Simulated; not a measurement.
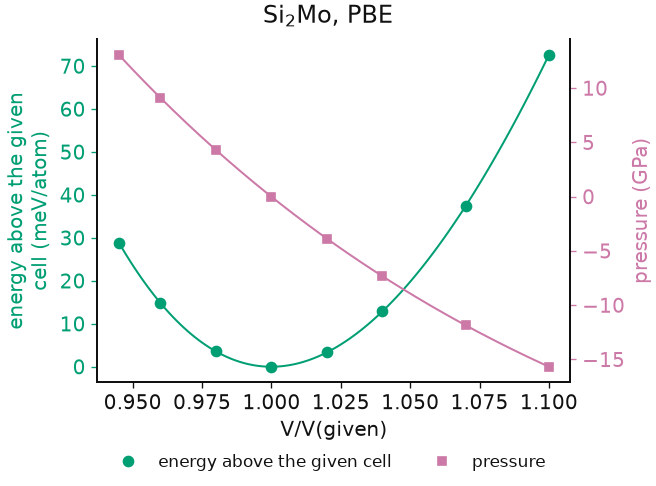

Calculation: plane-wave density functional theory, PAW datasets, Gaussian smearing 0.05 eV: equation of state, the given cell scaled in volume with shape and atoms relaxed at each volume (as far as symmetry leaves them free); third-order Birch-Murnaghan fit. Level: PBE, no spin polarisation.

- PAW set: soft_2
- wave cutoff: 420 eV
- k mesh: 14×14×14
- symmetry use: detected

Structure:
```xyz
3
Lattice="-1.6085 1.6085 3.9366 1.6085 -1.6085 3.9366 1.6085 1.6085 -3.9366" Properties=species:S:1:pos:R:3 pbc="T T T"
Si    0.0000    0.0000    2.6384
Si    0.0000    0.0000    5.2347
Mo    0.0000    0.0000    0.0000
```

Figure. Energy above the given cell and pressure against V/V(given) for Si₂Mo, space group I4/mmm (No. 139).

V(given) is 13.58 Å³/atom.

A third-order Birch–Murnaghan fit gives V0 = 13.58 Å³/atom, B0 = 204 GPa and B′ = 4.5. The energy above the given cell is 28.89 meV/atom at V/V(given) 0.945 and 72.60 meV/atom at 1.100; the lowest computed point is at V/V(given) 1.000 (0.00 meV/atom). The pressure falls from 13.1 GPa at V/V(given) 0.945 to −15.7 GPa at 1.100, and changes sign near 1.000. The solid is metallic at every point.

Wall time of the runs with 3 atoms in the input, where recorded: PBE fixed-volume relaxation (7 runs), 5.2 to 9.1 s each; PBE single point, 13 s. They ran on 4 threads of Arm Neoverse V2. The times give a sense of scale, and aren't a controlled comparison. The hosts were shared, and the program was a development build.
